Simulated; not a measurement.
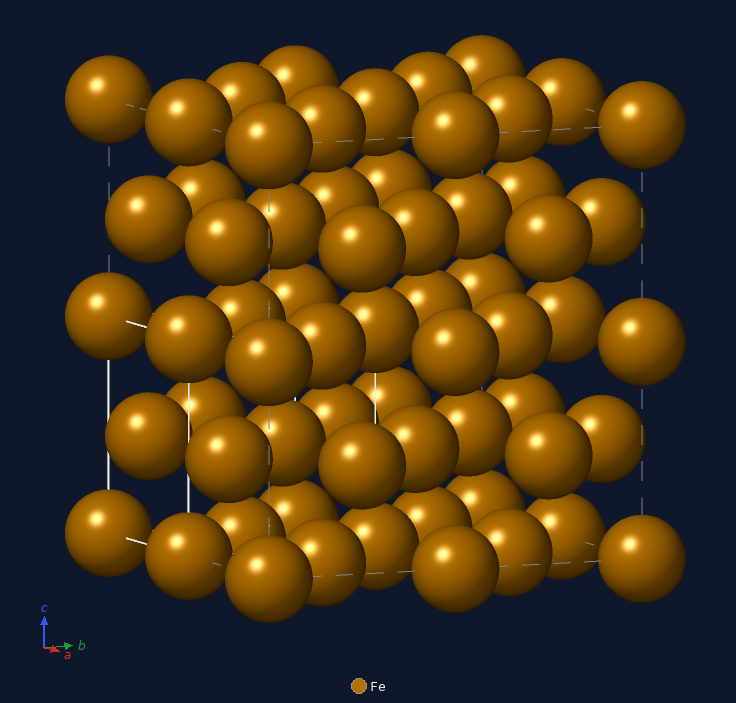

The image is a spheres-only drawing of a crystal, viewed from a general direction. The solid frame is a single drawn cell (a repeat of the simulation cell) within a 2×2×2 block.

Description:

- The element is iron.
- Strictly the space group is Fmmm (No. 69, within 0.01 Å). It is a distorted form of a face-centred cubic structure, space group Fm-3m (No. 225) within 0.45 Å: face-centred cubic (Cu type).
- The cell holds four atoms.
- Fe is linked to twelve Fe in a cuboctahedral arrangement.

The model was built from a structure listed in the Materials Project. Earlier steps of the study may have refined or changed the cell and positions. It was run through an electronic-structure code as a DFT input.

At this level of theory the cell isn't at rest (stretched, at -22 GPa), so its distances can differ from those at equilibrium, the more so the softer the solid.

Timing: the run behind this (2 atoms in its input) needed 8.9 s of wall time on 2 threads of Arm Neoverse V1, with a peak memory of 0.42 GiB. The host was shared with other jobs. The program was a development build.
